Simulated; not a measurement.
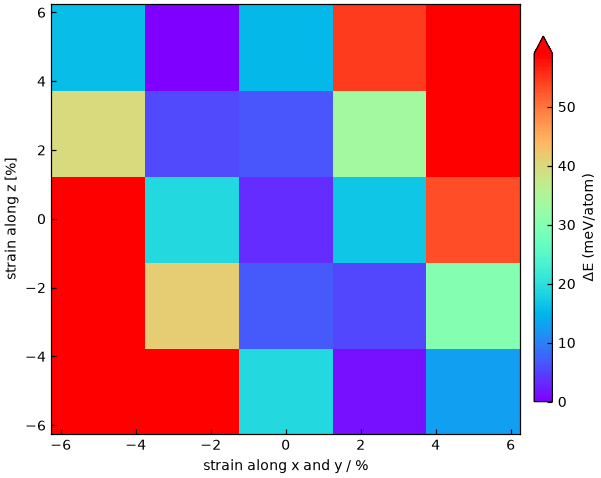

Energy landscape of Ag (Im-3m, No. 229; 1 atom in the cell). 
- The cell is strained homogeneously, by one strain along x and y and another along z, with fractional coordinates fixed (x, y and z along the cube axes).
- Coordinates scanned: (1) strain along x and y; (2) strain along z.
- Grid: 5 × 5 points.
- Points are written as (first, second).
- Energies are in meV/atom, from the lowest grid point.
- Method: DFT PBEsol, scalar-relativistic, plane waves, PAW. Settings: cutoff 420 eV, k-mesh 26×26×26, gaussian smearing 0.15 eV, no spin polarisation.

The picture shows one coloured cell a grid point, one colour for all values above the top of the scale. 

> Describe this landscape.

The lowest grid point is at (−2.5 %, 5.0 %). It lies at the edge of the scanned range, so the true minimum may lie outside. Some other grid points that lie below all their computed neighbours, which need not make them true minima: (0.0 %, 0.0 %) (3.4 meV/atom higher). The energy also falls towards the edge at (2.5 %, −5.0 %) (1.4 meV/atom above the lowest), where a further well may lie outside the range. The highest grid point, (−5.0 %, −5.0 %), lies 176 meV/atom above the lowest.
